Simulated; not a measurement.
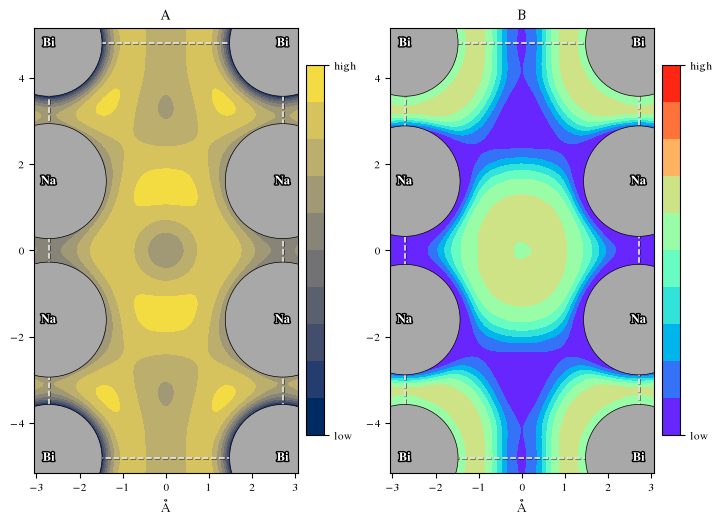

Na3Bi: 2 fields on the (100) plane of the conventional cell, with unlabelled colour scales. Grey discs cover the atomic cores.

Space group P6₃/mmc.

Computed with an electronic-structure code, DFT, PAW plane waves, r2SCAN.

**The panels show electron localisation function and electrostatic potential energy of an electron in some order. Assign them.**

Panel A: electrostatic potential energy of an electron (low next to the atoms, rising into the space between them). Panel B: electron localisation function. From the grid: Na–Bi (3.20 Å): the ELF peaks at about 0.60 in the valence shell of Bi, 1.6 Å from its nucleus, and is about 0.60 at the midpoint.

The run behind this (8 atoms in its input) took 1.9 min (wall time) on one thread (processor not recorded). The program was a development build.
